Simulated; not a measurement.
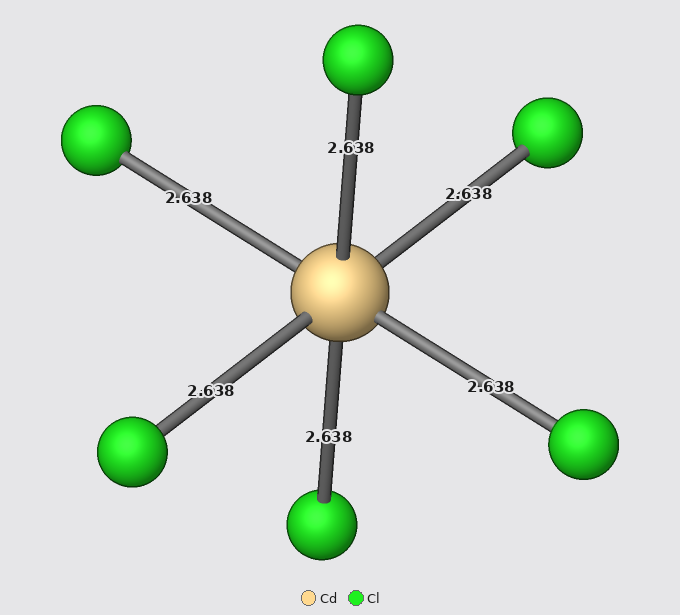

The surroundings of site Cd1 (at 0.000, 0.000, 0.000) in CdCl2 (R-3m), with bond lengths in Å.

The cell is taken from a calculation's input that goes back to an entry of the Crystallography Open Database (an earlier step may have relaxed or displaced it).

```xyz
9
Lattice="3.8329 0.0000 0.0000 -1.9164 3.3194 0.0000 0.0000 0.0000 17.4616" Properties=species:S:1:pos:R:3 pbc="T T T"
Cd    0.0000    0.0000    0.0000
Cl    0.0000    2.2129   16.0262
Cl    0.0000    0.0000   13.0765
Cd    1.9164    1.1065    5.8205
Cl    0.0000    0.0000    4.3851
Cl    1.9164    1.1065    1.4354
Cd    0.0000    2.2129   11.6411
Cl    1.9164    1.1065   10.2057
Cl    0.0000    2.2129    7.2560
```

Bond valence s = exp((R0 − d)/b), R0 fitted to published crystal structures with b = 0.37 Å; R0 in Å: Cd2+–Cl 2.242.

> Calculate the bond-valence sum of Cd1 from the bonds drawn.

6 × 0.343 = 2.06 v.u., against a formal valence of 2: a close match.

> And over the whole structure?

| site | x, y, z | formal valence | bond-valence sum | difference |
| --- | --- | --- | --- | --- |
| Cd1 | 0.000, 0.000, 0.000 | +2 | 2.07 | 0.07 |
| Cl1 | 0.333, 0.667, 0.918 | −1 | 1.04 | 0.04 |

These sums include all anions within 5 Å. The global instability index (root mean square of the differences over all atoms) is 0.05 v.u.: little strain. The cell was not relaxed for this table, and a volume that is off by a few per cent shifts all sums together.

Timing: the HSE06 single point behind this (3 atoms in its input) took 30 s of wall time on 4 threads (processor not recorded). Launch command: `dft run input.yaml --threads 4 --pin off --max-ram 3686MiB --backend cpu --events-out ev --progress --plain --runs-dir out`. The program was a development build.
